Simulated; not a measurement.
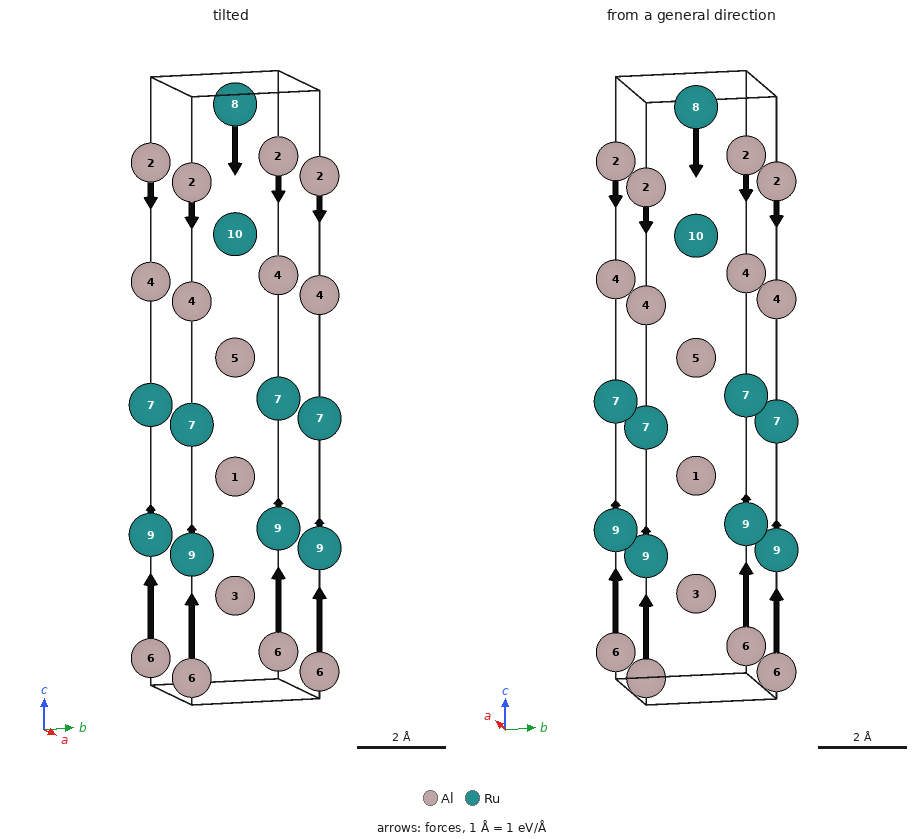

This spheres-only model is shown slightly off an axis and from a general direction. One simulation cell is outlined, and atoms on its boundary appear in each equivalent place. The arrows are the computed forces on the atoms.

System: Al3Ru2. All computed values are from the program, DFT PBEsol, scalar-relativistic, plane waves, PAW. Settings: plane-wave cutoff 420 eV, a 15×15×4 k-point grid, Gaussian smearing of 0.15 eV, no spin polarisation.

### Would an optimiser stop at this geometry?

No. The atoms still feel forces of up to about 1.6 eV/Å, far above a usual threshold of 0.01 to 0.03 eV/Å.

### Which atom carries the strongest force?

Al6, about 1.6 eV/Å.

The structure was taken from a structure listed in the Materials Project. The crystal was then opened or pressed together across a cut. It went into a calculation with the program.

The PBEsol single point behind this (10 atoms in its input) needed 29 s (wall time) on 2 threads of Intel Xeon Platinum 8259CL (Skylake/Cascade Lake), with a peak memory of 0.79 GiB. The host was shared, so the time is rough. The program was a development build.
